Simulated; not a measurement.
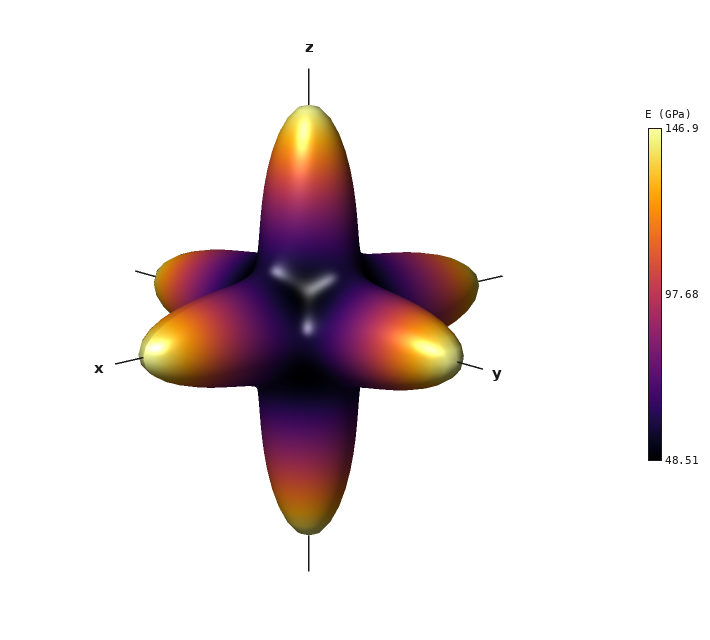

The picture above shows the Young's modulus as a surface whose radius and colour give its value in each direction for SnTe, space group Fm-3m (No. 225).

Starting cell:
```yaml
crystal:
  lattice:
    - [0.00000, 3.15085, 3.15085]
    - [3.15085, 0.00000, 3.15085]
    - [3.15085, 3.15085, 0.00000]
  atoms:
    - { symbol: Te, position: [0.50000, 0.50000, 0.50000] }
    - { symbol: Sn, position: [0.00000, 0.00000, 0.00000] }
```

How it was computed, with an electronic-structure code: plane-wave DFT, no spin polarisation; elastic constants in Voigt order on the axes of the given cell. Level: r2SCAN.

k mesh 6×6×6; occupations fixed; potentials built-in PAW; wave cutoff 500 eV; density cutoff 2000 eV; program settings xc grid level 4, xc grid task forces.

> How anisotropic is Young's modulus?

Over all directions E runs from 49 to 147 GPa, a ratio of 3.0, a strong anisotropy.

> What is E along the Cartesian axes and along their diagonal?

E is 147 GPa along x, y and z alike, and 49 GPa along the body diagonal x + y + z.

Timing: the r2SCAN elastic-constant run behind this (2 atoms in its input) needed 23 s of wall time on 2 threads of Intel Xeon Platinum 8259CL (Skylake/Cascade Lake), with a peak memory of 0.67 GiB. The host was shared, so the time is rough. The program was a development build.
